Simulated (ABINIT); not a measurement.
Ti3Al: phonon calculation (part 2 of 3)

The same run, continued: Ti3Al (P-6m2, 4 atoms in the cell); Kohn-Sham DFT of a periodic cell, PBEsol, PseudoDojo NC SR PBEsol v0.4.1 standard, no spin polarisation (ABINIT 10.8.3); cutoff 1142.88 eV, 10×10×4 k-mesh, fermi-dirac of 0.2 eV. The structure derives from a Materials Project entry.

Geometry of the input (Å; fractional positions):
```
2.9003  0.0000  0.0000
-1.4502  2.5117  0.0000
0.0000  0.0000  9.1142
Ti 0.3333  0.6667  0.2486
Ti 0.3333  0.6667  0.7514
Ti 0.6667  0.3333  0.0000
Al 0.6667  0.3333  0.5000
```

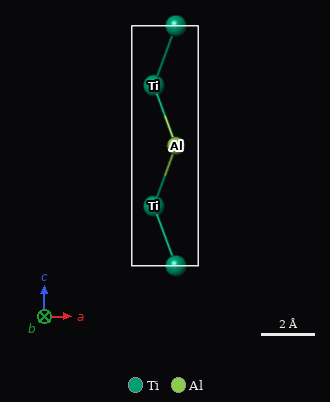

Fig. 1: The structure as given in the input (ball-and-stick view of the cell of the calculation, along the b axis). An atom can appear more than once, as a periodic image.

Log, continued:
```
 cartesian forces (eV/Angstrom) at end:
    1     -0.00000000000000    -0.00000000000000     0.10890898836014
    2     -0.00000000000000    -0.00000000000000    -0.10890898836014
    3      0.00000000000000     0.00000000000000    -0.00000000000000
    4     -0.00000000000000    -0.00000000000000    -0.00000000000000
 frms,max,avg= 4.4461908E-02 1.0890899E-01   0.000E+00  0.000E+00  0.000E+00 e/A
 length scales=  1.889726125908  1.889726125908  1.889726125908 bohr
              =  1.000000000000  1.000000000000  1.000000000000 angstroms
 Fermi (or HOMO) energy (hartree) =   0.34733   Average Vxc (hartree)=  -0.42054
 Eigenvalues (hartree) for nkpt=  42  k points:
 kpt#   1, nband= 28, wtk=  0.00250, kpt=  0.0000  0.0000  0.0000 (reduced coord)
  -1.72476   -1.72297   -1.71988   -0.86734   -0.85721   -0.84460   -0.84431   -0.84431
  -0.84296   -0.84296   -0.84092   -0.84092    0.03213    0.15950    0.16809    0.25414
   0.31891    0.36829    0.37753    0.37836    0.37836    0.38170    0.38170    0.39408
   0.39408    0.42745    0.42745    0.45174
      occupation numbers for kpt#   1
   2.00000    2.00000    2.00000    2.00000    2.00000    2.00000    2.00000    2.00000
   2.00000    2.00000    2.00000    2.00000    2.00000    2.00000    2.00000    1.99999
   1.95903    0.10922    0.03234    0.02892    0.02892    0.01845    0.01845    0.00345
   0.00345    0.00004    0.00004    0.00000
 prteigrs : prtvol=0 or 1, do not print more k-points.

--- !EnergyTerms
iteration_state     : {dtset: 1, }
comment             : Components of total free energy in Hartree
kinetic             :  7.13248632330550E+01
hartree             :  5.54593923308625E+01
xc                  : -2.70334774161492E+01
Ewald energy        : -1.10247828055759E+02
psp_core            :  3.91627356124627E+00
local_psp           : -1.75452516412384E+02
non_local_psp       :  1.80363880563120E+00
internal            : -1.80229653953498E+02
'-kT*entropy'       : -2.20564796411735E-02
total_energy        : -1.80251710433139E+02
total_energy_eV     : -4.90489891409486E+03
band_energy         : -2.15982106603667E+01
...

 Cartesian components of stress tensor (hartree/bohr^3)
  sigma(1 1)=  3.33015006E-07  sigma(3 2)=  0.00000000E+00
  sigma(2 2)=  3.32977833E-07  sigma(3 1)=  0.00000000E+00
  sigma(3 3)= -6.04860725E-05  sigma(2 1)=  0.00000000E+00

-Cartesian components of stress tensor (GPa)         [Pressure=  5.8666E-01 GPa]
- sigma(1 1)=  9.79763973E-03  sigma(3 2)=  0.00000000E+00
- sigma(2 2)=  9.79654607E-03  sigma(3 1)=  0.00000000E+00
- sigma(3 3)= -1.77956169E+00  sigma(2 1)=  0.00000000E+00

================================================================================
== DATASET  2 ==================================================================

--- !DatasetInfo
iteration_state: {dtset: 2, }
dimensions: {natom: 4, nkpt: 204, mband: 28, nsppol: 1, nspinor: 1, nspden: 1, mpw: 5860, }
cutoff_energies: {ecut:  42.0, pawecutdg:  -1.0, }
electrons: {nelect:   3.90000000E+01, charge:   0.00000000E+00, occopt:   3.00000000E+00, tsmear:   7.34986000E-03, }
meta: {optdriver: 1, rfphon: 1, }
...

 mkfilename : getwfk/=0, take file _WFK from output of DATASET   1.

 Real(R)+Recip(G) space primitive vectors, cartesian coordinates (Bohr,Bohr^-1):
 R(1)=  5.4807804  0.0000000  0.0000000  G(1)=  0.1824558  0.1053409  0.0000000
 R(2)= -2.7403902  4.7464950  0.0000000  G(2)=  0.0000000  0.2106818  0.0000000
 R(3)=  0.0000000  0.0000000 17.2233726  G(3)=  0.0000000  0.0000000  0.0580606
 Unit cell volume ucvol=  4.4805737E+02 bohr^3
 Angles (23,13,12)=  9.00000000E+01  9.00000000E+01  1.20000000E+02 degrees
 setup1 : take into account q-point for computing boxcut.

 getcut: wavevector=  0.0000  0.0000  0.0000  ngfft=  32  32 108
         ecut(hartree)=     42.000   => boxcut(ratio)=   2.00133
--------------------------------------------------------------------------------

 ==>  initialize data related to q vector <==

 The list of irreducible perturbations for this q vector is:
    1)    idir= 1    ipert=   1
    2)    idir= 3    ipert=   1
    3)    idir= 1    ipert=   3
    4)    idir= 3    ipert=   3
    5)    idir= 1    ipert=   4
    6)    idir= 3    ipert=   4

================================================================================

 The perturbation idir=   2  ipert=   1 is
 symmetric of a previously calculated perturbation.
 So, its SCF calculation is not needed.

 The perturbation idir=   1  ipert=   2 is
 symmetric of a previously calculated perturbation.
 So, its SCF calculation is not needed.

 The perturbation idir=   2  ipert=   2 is
 symmetric of a previously calculated perturbation.
 So, its SCF calculation is not needed.

 The perturbation idir=   3  ipert=   2 is
 symmetric of a previously calculated perturbation.
 So, its SCF calculation is not needed.

 The perturbation idir=   2  ipert=   3 is
 symmetric of a previously calculated perturbation.
 So, its SCF calculation is not needed.

 The perturbation idir=   2  ipert=   4 is
 symmetric of a previously calculated perturbation.
 So, its SCF calculation is not needed.

--------------------------------------------------------------------------------
 Perturbation wavevector (in red.coord.)   0.000000  0.000000  0.000000
 Perturbation : displacement of atom   1   along direction   1
 The set of symmetries contains only one element for this perturbation.
 symkpt : not enough symmetry to change the number of k points.

--------------------------------------------------------------------------------

--------------------------------------------------------------------------------

 dfpt_looppert : total number of electrons, from k and k+q
  fully or partially occupied states are    3.900000E+01 and    3.900000E+01.
 Initialisation of the first-order wave-functions :
  ireadwf=   0

--- !BeginCycle
iteration_state: {dtset: 2, }
solver: {iscf: 7, nstep: 80, nline: 4, wfoptalg: 0, }
tolerances: {tolvrs: 1.00E-08, }
...

     iter   2DEtotal(Ha)        deltaE(Ha) residm    vres2
-ETOT  1   4.9078821297544     -2.867E+03 6.476E+00 6.758E+02
 ETOT  2   1.0475594254913     -3.860E+00 3.628E-01 3.886E+02
 ETOT  3  0.63516643023102     -4.124E-01 6.577E-02 1.815E+01
 ETOT  4  0.63377917034266     -1.387E-03 3.585E-02 4.517E+02
 ETOT  5  0.60566915089201     -2.811E-02 1.261E-02 1.944E+00
 ETOT  6  0.60439608054410     -1.273E-03 8.068E-03 2.122E-01
 ETOT  7  0.60405084177999     -3.452E-04 5.729E-03 3.951E-01
 ETOT  8  0.60393594782816     -1.149E-04 2.612E-03 1.940E-01
 ETOT  9  0.60388758246243     -4.837E-05 3.014E-03 3.471E-04
 ETOT 10  0.60387580169934     -1.178E-05 1.530E-03 7.157E-04
 ETOT 11  0.60387163052153     -4.171E-06 1.618E-03 3.371E-04
 ETOT 12  0.60387010632756     -1.524E-06 8.934E-04 1.893E-05
 ETOT 13  0.60386953482291     -5.715E-07 8.832E-04 3.257E-06
 ETOT 14  0.60386930865705     -2.262E-07 5.224E-04 2.873E-07
 ETOT 15  0.60386921503821     -9.362E-08 4.853E-04 1.749E-07
 ETOT 16  0.60386917378035     -4.126E-08 3.568E-04 4.345E-07
 ETOT 17  0.60386915416436     -1.962E-08 2.823E-04 2.437E-08
 ETOT 18  0.60386914380022     -1.036E-08 2.567E-04 1.133E-09

 At SCF step   18       vres2   =  1.13E-09 < tolvrs=  1.00E-08 =>converged.
================================================================================

 ----iterations are completed or convergence reached----

 Mean square residual over all n,k,spin=   59.634E-08; max=  25.667E-05

 2DEtotal=    0.6038691438E+00 Ha. Also 2DEtotal=    0.164321165140E+02 eV
    (2DErelax=   -2.8711044036E+03 Ha. 2DEnonrelax=    2.8717082728E+03 Ha)
    (  non-var. 2DEtotal :    6.0386141989E-01 Ha)

--------------------------------------------------------------------------------
 Perturbation wavevector (in red.coord.)   0.000000  0.000000  0.000000
 Perturbation : displacement of atom   1   along direction   3
 Found     6 symmetries that leave the perturbation invariant.
 symkpt : the number of k-points, thanks to the symmetries,
 is reduced to    50 .

--------------------------------------------------------------------------------

--------------------------------------------------------------------------------

 dfpt_looppert : total number of electrons, from k and k+q
  fully or partially occupied states are    3.900000E+01 and    3.900000E+01.
 Initialisation of the first-order wave-functions :
  ireadwf=   0

--- !BeginCycle
iteration_state: {dtset: 2, }
solver: {iscf: 7, nstep: 80, nline: 4, wfoptalg: 0, }
tolerances: {tolvrs: 1.00E-08, }
...

     iter   2DEtotal(Ha)        deltaE(Ha) residm    vres2
-ETOT  1   361.29189618450     -3.110E+04 4.484E+01 5.720E+06
 ETOT  2   5026.2407471315      4.665E+03 6.157E+01 6.935E+07
 ETOT  3   79.372558885747     -4.947E+03 2.406E+01 7.761E+05
 ETOT  4   25.530799622835     -5.384E+01 7.714E+00 4.535E+04
 ETOT  5   24.730381321782     -8.004E-01 3.015E+00 4.615E+04
 ETOT  6   22.580933268864     -2.149E+00 2.372E+00 4.029E+03
 ETOT  7   22.216689793297     -3.642E-01 1.021E+00 1.150E+03
 ETOT  8   22.117226446260     -9.946E-02 7.503E-01 6.391E+01
 ETOT  9   22.111487844663     -5.739E-03 3.730E-01 1.557E+00
 ETOT 10   22.111010568444     -4.773E-04 2.767E-01 1.743E-01
 ETOT 11   22.110869646063     -1.409E-04 1.393E-01 2.877E-01
 ETOT 12   22.110797759144     -7.189E-05 1.025E-01 7.273E-02
 ETOT 13   22.110770359674     -2.740E-05 5.224E-02 3.484E-02
 ETOT 14   22.110755924963     -1.443E-05 3.875E-02 7.934E-04
 ETOT 15   22.110749971826     -5.953E-06 2.424E-02 3.420E-03
 ETOT 16   22.110746895514     -3.076E-06 1.491E-02 5.240E-03
 ETOT 17   22.110746322849     -5.727E-07 1.710E-02 2.099E-02
 ETOT 18   22.110745986780     -3.361E-07 7.394E-03 2.764E-02
 ETOT 19   22.110743396674     -2.590E-06 1.210E-02 9.298E-05
 ETOT 20   22.110743085226     -3.114E-07 5.256E-03 1.807E-04
 ETOT 21   22.110742890878     -1.943E-07 8.573E-03 3.230E-05
 ETOT 22   22.110742801093     -8.979E-08 3.731E-03 2.815E-04
 ETOT 23   22.110742717448     -8.364E-08 6.082E-03 1.082E-04
 ETOT 24   22.110742689429     -2.802E-08 2.647E-03 3.284E-04
 ETOT 25   22.110742642583     -4.685E-08 4.321E-03 7.767E-05
 ETOT 26   22.110742621148     -2.143E-08 1.878E-03 6.442E-06
 ETOT 27   22.110742607207     -1.394E-08 3.075E-03 1.524E-06
 ETOT 28   22.110742598578     -8.629E-09 1.334E-03 8.140E-08
 ETOT 29   22.110742594689     -3.889E-09 2.192E-03 7.464E-08
 ETOT 30   22.110742587285     -7.403E-09 9.481E-04 5.133E-10

 At SCF step   30       vres2   =  5.13E-10 < tolvrs=  1.00E-08 =>converged.
================================================================================

 ----iterations are completed or convergence reached----

 Mean square residual over all n,k,spin=   12.903E-07; max=  94.812E-05

 2DEtotal=    0.2211074259E+02 Ha. Also 2DEtotal=    0.601663956728E+03 eV
    (2DErelax=   -3.1439495283E+04 Ha. 2DEnonrelax=    3.1461606026E+04 Ha)
    (  non-var. 2DEtotal :    2.2110752936E+01 Ha)

--------------------------------------------------------------------------------
 Perturbation wavevector (in red.coord.)   0.000000  0.000000  0.000000
 Perturbation : displacement of atom   3   along direction   1
 Found     2 symmetries that leave the perturbation invariant.
 symkpt : the number of k-points, thanks to the symmetries,
 is reduced to   156 .

--------------------------------------------------------------------------------

--------------------------------------------------------------------------------

 dfpt_looppert : total number of electrons, from k and k+q
  fully or partially occupied states are    3.900000E+01 and    3.900000E+01.
 Initialisation of the first-order wave-functions :
  ireadwf=   0

--- !BeginCycle
iteration_state: {dtset: 2, }
solver: {iscf: 7, nstep: 80, nline: 4, wfoptalg: 0, }
tolerances: {tolvrs: 1.00E-08, }
...

     iter   2DEtotal(Ha)        deltaE(Ha) residm    vres2
-ETOT  1   4.3272461504797     -2.869E+03 7.497E+00 6.009E+02
 ETOT  2  0.72476744926543     -3.602E+00 3.459E-01 3.392E+02
 ETOT  3  0.35665386331665     -3.681E-01 9.728E-02 7.004E+00
 ETOT  4  0.33404620295950     -2.261E-02 1.679E-02 2.105E+00
 ETOT  5  0.33138511620099     -2.661E-03 1.261E-02 1.889E+01
 ETOT  6  0.32902719589119     -2.358E-03 7.928E-03 1.312E-01
 ETOT  7  0.32874393751480     -2.833E-04 4.217E-03 5.264E-03
 ETOT  8  0.32866463553945     -7.930E-05 4.065E-03 5.462E-03
 ETOT  9  0.32863976555963     -2.487E-05 2.209E-03 1.409E-04
 ETOT 10  0.32863190515617     -7.860E-06 2.131E-03 5.929E-05
 ETOT 11  0.32862922190715     -2.683E-06 1.196E-03 1.968E-05
 ETOT 12  0.32862825979181     -9.621E-07 1.129E-03 3.707E-06
 ETOT 13  0.32862789545960     -3.643E-07 6.530E-04 1.601E-06
 ETOT 14  0.32862774943295     -1.460E-07 6.031E-04 6.166E-08
 ETOT 15  0.32862768653821     -6.289E-08 3.577E-04 4.302E-08
 ETOT 16  0.32862765697463     -2.956E-08 3.242E-04 2.727E-08
 ETOT 17  0.32862764149185     -1.548E-08 1.960E-04 7.232E-09

 At SCF step   17       vres2   =  7.23E-09 < tolvrs=  1.00E-08 =>converged.
================================================================================

 ----iterations are completed or convergence reached----

 Mean square residual over all n,k,spin=   98.960E-08; max=  19.605E-05

 2DEtotal=    0.3286276415E+00 Ha. Also 2DEtotal=    0.894241368374E+01 eV
    (2DErelax=   -2.8733668372E+03 Ha. 2DEnonrelax=    2.8736954649E+03 Ha)
    (  non-var. 2DEtotal :    3.2865370842E-01 Ha)

--------------------------------------------------------------------------------
 Perturbation wavevector (in red.coord.)   0.000000  0.000000  0.000000
 Perturbation : displacement of atom   3   along direction   3
 Found     6 symmetries that leave the perturbation invariant.
 symkpt : the number of k-points, thanks to the symmetries,
 is reduced to    50 .

--------------------------------------------------------------------------------

--------------------------------------------------------------------------------

 dfpt_looppert : total number of electrons, from k and k+q
  fully or partially occupied states are    3.900000E+01 and    3.900000E+01.
 Initialisation of the first-order wave-functions :
  ireadwf=   0

--- !BeginCycle
iteration_state: {dtset: 2, }
solver: {iscf: 7, nstep: 80, nline: 4, wfoptalg: 0, }
tolerances: {tolvrs: 1.00E-08, }
...
```

Run time: the PBEsol phonon run behind this took 41 min of wall time on 4 MPI ranks of Arm Neoverse V1. The host was shared, so the time is rough.
